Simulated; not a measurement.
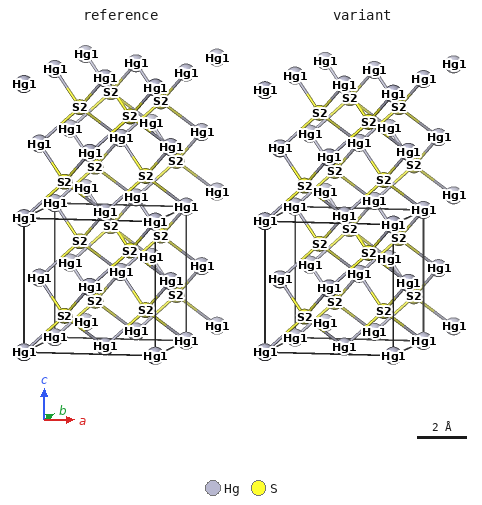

Left: a symmetric starting cell of HgS (made from another compound by putting Hg in place of Zn). Right: the same structure after one change, at the same scale. The picture is a ball-and-stick view of the conventional cell (4 times the calculation's cell), repeated 1 × 2 × 2 with one cell outlined, seen slightly off an axis. Lengths and directions refer to the drawn axes.

Theory: DFT PBEsol, scalar-relativistic, plane waves, PAW. (plane-wave cutoff 420 eV; k-point mesh 14 × 14 × 14; occupations gaussian; smearing width 0.1 eV; no spin polarisation)

Question: What was changed?

Answer: All lengths are scaled by −2.3 % (volume −6.8 %), the atoms keeping their fractional coordinates. No relaxation follows. The starting cell wasn't computed here and needn't be at equilibrium, so the pressure needn't be due to the change alone.

Question: And its effect?

Answer: Among the bonded contacts that change: Hg–S 2.404 → 2.349 Å. The space group stays F-43m (No. 216). The pressure is 26.0 GPa (not all of it need come from the change, since the unchanged cell can be under pressure at this level too). All forces vanish by symmetry.

Time and hardware: the PBEsol single point behind this (2 atoms in its input) took 12 s (wall time) on one thread (processor not recorded). Launch command: `dft run input.yaml --threads 1 --pin off --max-ram 1331MiB --backend cpu --events-out ev --progress --plain --runs-dir out`. The program was a development build.
